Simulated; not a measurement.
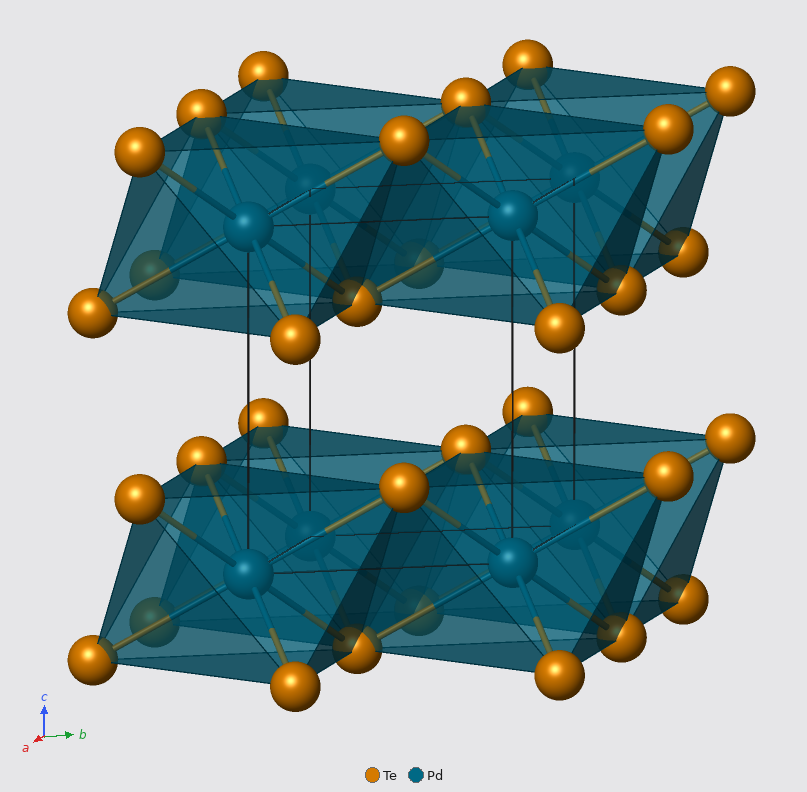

Polyhedral drawing of the structure, looking slightly off an axis. Atoms at the boundary of the conventional unit cell (the box) are drawn once for each face, edge or corner they touch. Some atoms of the next cells are drawn as well.

Te2Pd, cadmium iodide (CdI₂, 1T) type, space group P-3m1 (No. 164), a = 4.103 Å, b = 4.103 Å, c = 5.203 Å, α = 90.00°, β = 90.00°, γ = 120.00°. The initial geometry was a structure as deposited in the Crystallography Open Database. Earlier steps of the study, as a rule a relaxation of our own, may have changed the cell and positions, so they can lie some per cent off the listed ones. A calculation with the program used it as input.

This one geometry was computed with an electronic-structure code (DFT, plane waves, PAW) at four levels of theory: PBE with spin-orbit coupling, LDA, r2SCAN and PBE.

Q: Which level gives the highest pressure at this volume, and what does that say about its equilibrium volume?

A: Highest: PBE with spin-orbit coupling (0.2 GPa) and PBE (0.0 GPa), which points to the largest equilibrium volume. Lowest, with the smallest volume: LDA (-6.0 GPa). Levels within 0.5 GPa of each other can't be told apart.

Q: How does the band gap change with the level of theory?

A: All levels give a metal.

Q: Collect the results in a table.

A:
| level | cutoff (eV) | k-mesh of the run's cell | gap (eV) | pressure (GPa) |
| --- | --- | --- | --- | --- |
| PBE with spin-orbit coupling | 420 | 12×12×10 | metal | 0.2 |
| LDA | 420 | 12×12×10 | metal | -6.0 |
| r2SCAN | 500 | 12×12×10 | metal | -1.2 |
| PBE | 420 | 12×12×10 | metal | 0.0 |

Gaps are taken on the k-mesh, the band path or extra points of each run.

Wall times with 3 atoms in the input: LDA single point, 53 s; PBE single point, 64 s; r2SCAN single point, 98 s; PBE single point with spin-orbit coupling, 3.1 min. They ran on one thread of AMD EPYC 7R43 (Zen 3). Launch command: `dft run input.yaml --threads 1 --pin off --max-ram 2560MiB --backend cpu --events-out ev --progress --plain --runs-dir out`. The times give a sense of scale, and aren't a controlled comparison. The hosts were shared, so the times are rough. The program was a development build.
